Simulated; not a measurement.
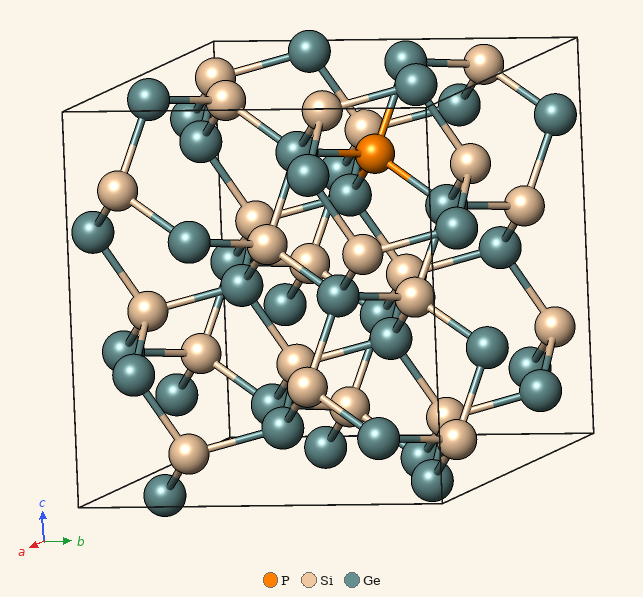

Ball-and-stick representation of a periodic structure, projected slightly off an axis. Lines trace the edges of the simulation cell. Cell: a = 10.226 Å, b = 10.226 Å, c = 10.226 Å, α = 83.80°, β = 83.80°, γ = 83.80°.

Describe the crystal.

The structure is one of Si₂₃Ge₂₄P. It is rhombohedral (trigonal R), space group R3 (No. 146). The cell comprises 1 formula unit: 23 Si, 24 Ge, 1 P. P is linked to four Ge in a tetrahedral arrangement at about 2.4 Å. Each Si atom is coordinated by four Ge in a tetrahedral arrangement at about 2.4 Å. Within bonding distance, the neighbour counts come to Ge 4. The bonds build a three-dimensional framework.

The initial geometry was a structure listed in the Materials Project, repeated into a supercell with a point defect put in. The atoms were relaxed in a fixed cell with DFT PBE, scalar-relativistic, plane waves, PAW.

Run time: the PBE relaxation behind this (48 atoms in its input) took 84 s of wall time on 4 threads of Arm Neoverse V2, with a peak memory of 2.7 GiB. The host was shared, and the program was a development build.
